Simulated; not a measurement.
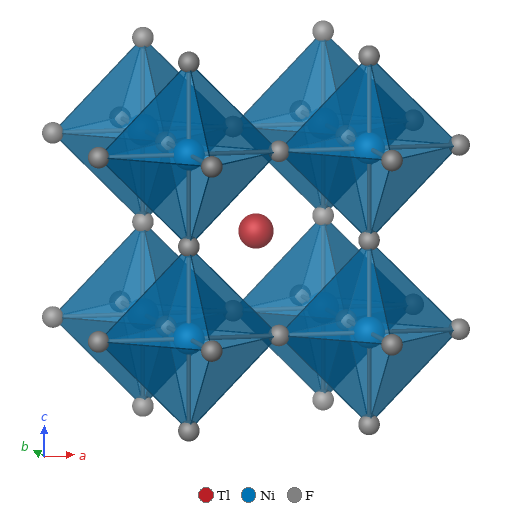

System: TlNiF₃, space group Pm-3m (No. 221). The picture shows the cell.

Structure:
```
CELL_PARAMETERS angstrom
4.08736 0.00000 0.00000
0.00000 4.08736 0.00000
0.00000 0.00000 4.08736
ATOMIC_POSITIONS crystal
Tl 0.50000 0.50000 0.50000
Ni 0.00000 0.00000 0.00000
F 0.50000 0.00000 0.00000
F 0.00000 0.50000 0.00000
F 0.00000 0.00000 0.50000
```

Computed with an electronic-structure code: several magnetic starts of one crystal ranked with cell and atoms relaxed in each order, signs over the magnetic atoms (u up, d down), a propagation vector with a half doubling the cell with reversed moments; plane-wave DFT of a periodic cell. Level: PBE.

```csv
setting,value
cell charge,0 e
exact exchange fraction,0
potentials,PAW default
wave cutoff,420 eV
k mesh,8x8x8
occupation rule,Gaussian
occupation width,0.02 eV
```

The k mesh is that of the cell as given; doubled cells use half as many points along the doubled vectors; key: 1 = non-magnetic; 2 = ferromagnetic; 3 = antiferromagnetic doubled q=(1/2 1/2 1/2).

Predict the energy above the lowest of each magnetic start.

Among these starts the lowest is no. 3; the next, no. 2, is 32 meV/atom higher.

| magnetic start | energy above the lowest (meV/atom) | largest site moment (μB) | final order |
| --- | --- | --- | --- |
| no. 1 | 139 | 0.000 | non-magnetic |
| no. 2 | 32 | 1.699 | ferromagnetic |
| no. 3 | 0 | 1.583 | antiferromagnetic |

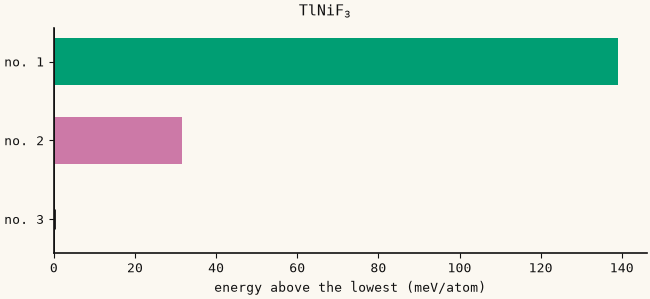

Cost: 3 timed runs behind this (PBE cell relaxation; inputs of 5 to 10 atoms) took 30 s to 1.7 min of wall time each, on one thread of Arm Neoverse V1. Launch command: `dft run input.yaml --threads 1 --pin off --max-ram 2560MiB --backend cpu --events-out ev --progress --plain --runs-dir out`. The hosts were shared, so the times are rough. The program was a development build.
